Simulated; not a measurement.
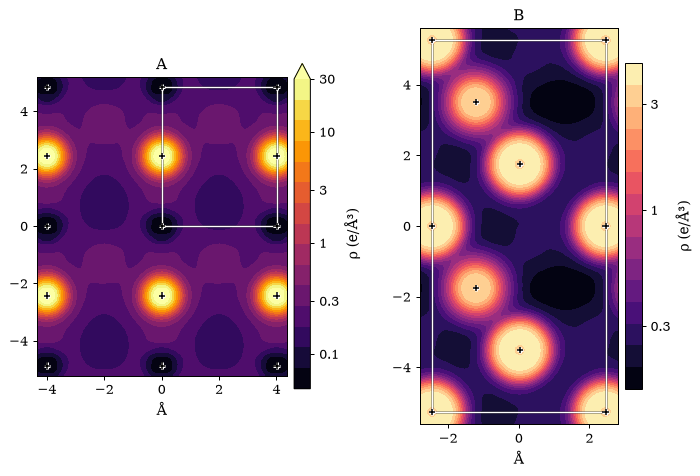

The valence pseudo-density of 2 systems, each on a plane through atoms (crosses mark nuclei in the plane).

Level of theory: DFT PBEsol, scalar-relativistic, plane waves, PAW.

System 1: Al$_{3}$Ni$_{2}$, the (010) plane of the conventional cell. Space group P-3m1; a cell that goes back to a database of computed crystals (as listed there, or changed since), not necessarily the ambient phase; computed without spin polarisation.

```yaml
crystal:
  lattice:
    - [4.00314, 0.00000, 0.00000]
    - [-2.00157, 3.46682, 0.00000]
    - [0.00000, 0.00000, 4.85946]
  atoms:
    - { symbol: Al, position: [0.00000, 0.00000, 0.00000] }
    - { symbol: Al, position: [0.33333, 0.66667, 0.64778] }
    - { symbol: Al, position: [0.66667, 0.33333, 0.35222] }
    - { symbol: Ni, position: [0.33333, 0.66667, 0.14557] }
    - { symbol: Ni, position: [0.66667, 0.33333, 0.85443] }
```

System 2: Ta$_{2}$N, the (101̄) plane of the calculation cell. Space group P-31m; a cell that goes back to a database of computed crystals (as listed there, or changed since), not necessarily the ambient phase.

Q: Which map belongs to which system?

A: Panel A is system 1, Al$_{3}$Ni$_{2}$: the plane holds Al and Ni. Al–Ni (2.44 Å): ρ is about 0.37 e/Å³ halfway. Panel B is system 2, Ta$_{2}$N: the plane holds Ta and N. Ta–N (2.15 Å): ρ is about 0.63 e/Å³ halfway.

Wall times: PBEsol cell relaxation (5 atoms), 57 s on one thread of Arm Neoverse V2; PBEsol single point (18 atoms), 91 s on 2 threads of Intel Xeon Platinum 8375C (Ice Lake). Launch command of the longer: `dft run input.yaml --threads 2 --pin off --max-ram 5120MiB --backend cpu --events-out ev --progress --plain --runs-dir out`. The times give a sense of scale, and aren't a controlled comparison. The hosts were shared, and the program was a development build.
